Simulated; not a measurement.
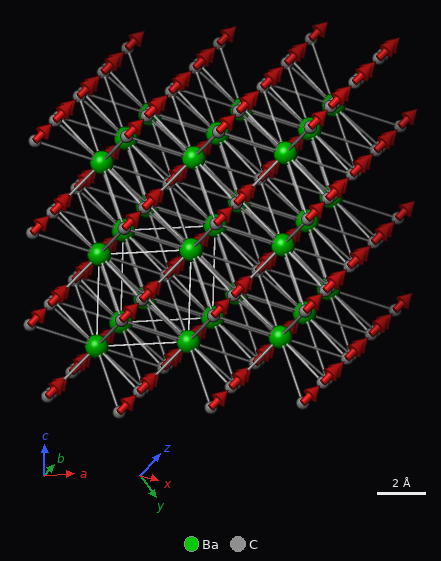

Energy scan for crystalline BaC$_{2}$ (R-3m), in which the whole C sublattice is shifted rigidly, along Cartesian [0 0 1], all else fixed. The picture shows the reference cell. The red arrows give the direction of positive displacement. A ball-and-stick model of the cell of the calculation, repeated 2 × 2 × 2 with one cell outlined, seen slightly off an axis.

Method: DFT LDA, scalar-relativistic, plane waves, PAW. Set-up: plane-wave cutoff 420 eV; k-point mesh 9 × 9 × 9; occupations gaussian; smearing width 0.05 eV; no spin polarisation. Energies (free energies at the smearing named) are counted from the cell as listed in its source, which wasn't relaxed.

```
CELL_PARAMETERS angstrom
2.61882 1.51197 2.48595
-2.61882 1.51197 2.48595
0.00000 -3.02395 2.48595
ATOMIC_POSITIONS crystal
Ba 0.00000 0.00000 0.00000
C 0.58494 0.58494 0.58494
C 0.41506 0.41506 0.41506
```

**What energies does the calculation give (the displacement: −0.1000, −0.0750, −0.0500, −0.0250, 0.0000, 0.0125, 0.0250, 0.0375, 0.0500, 0.0625, 0.0750, 0.0875, 0.1000 Å)?**

```tsv
displacement (Å)	energy change (meV/cell)
−0.1000	7.10
−0.0750	3.96
−0.0500	1.75
−0.0250	0.44
0.0000	0.00
0.0125	0.11
0.0250	0.44
0.0375	0.98
0.0500	1.75
0.0625	2.74
0.0750	3.96
0.0875	5.41
0.1000	7.10
```

Points that are alike by symmetry were computed once.

The lowest computed point lies at the displacement 0.00 Å (0.00 meV/cell). A fit over the points gives a curvature at zero of about 1.4 eV/Å² per cell. The well is symmetric. The distortion takes the space group from R-3m to R3m.

The computed profile (hollow markers are points alike by symmetry):

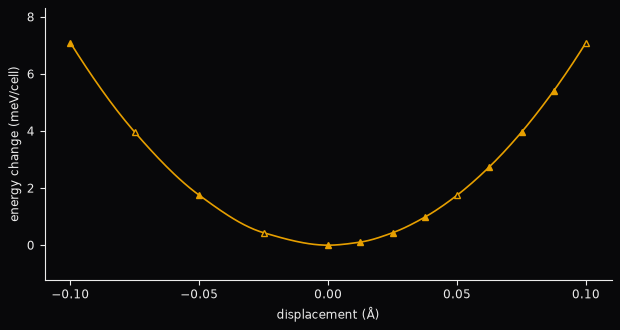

Timing: 9 of the runs behind this (LDA single point; inputs of 3 atoms) took 2.4 to 4 s of wall time each (median 3.8 s), on one thread (processor not recorded). The program was a development build.
